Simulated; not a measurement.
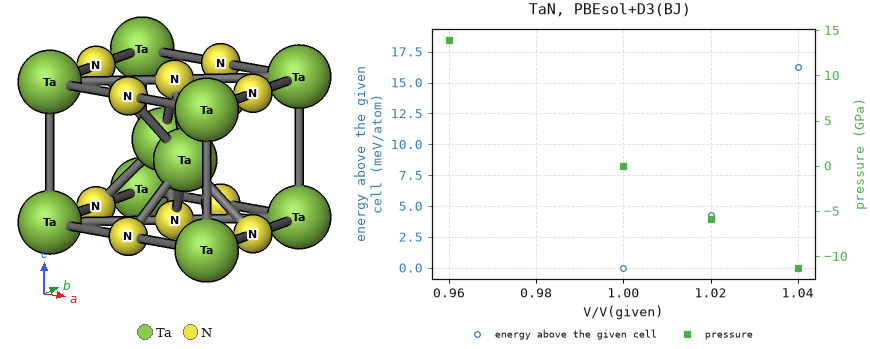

The picture above shows the energy above the given cell and pressure against V/V(given) for TaN, space group P6/mmm (No. 191). The conventional cell is drawn beside the plot.

The given structure:
```
CELL_PARAMETERS angstrom
5.15227 0.00000 0.00000
-2.57613 4.46200 0.00000
0.00000 0.00000 2.90039
ATOMIC_POSITIONS crystal
Ta 0.00000 0.00000 0.00000
Ta 0.33333 0.66667 0.50000
Ta 0.66667 0.33333 0.50000
N 0.50000 0.00000 0.00000
N 0.50000 0.50000 0.00000
N 0.00000 0.50000 0.00000
```

Computed with an electronic-structure code: plane-wave density functional theory, PAW datasets, Gaussian smearing 0.05 eV: equation of state, the given zero-pressure cell scaled in volume with shape and atoms relaxed (as far as symmetry leaves them free). Level: PBEsol with D3(BJ), collinear spin. The state reached is without moments.

exact exchange fraction 0; fraction rule fixed; exchange screening 0 1/Å; wave cutoff 420 eV; k mesh 6×6×8.

V(given) is 11.11 Å³/atom.

The point at V/V(given) 0.98 is left out of the plot. What does the calculation give there?

```csv
V/V(given),energy above the given cell (meV/atom),pressure (GPa)
0.98,4.42,6.59
```

Caveats: no spin-orbit coupling, which matters for these elements; in some of the runs the starting moments died away.

Time and hardware: 5 of the runs behind this (inputs of 6 atoms) took 12 s of wall time each, on 4 threads of Arm Neoverse V1. Launch command: `dft run input.yaml --threads 4 --pin off --max-ram 8192MiB --backend cpu --events-out ev --progress --plain --runs-dir out`. The hosts were shared, and the program was a development build.
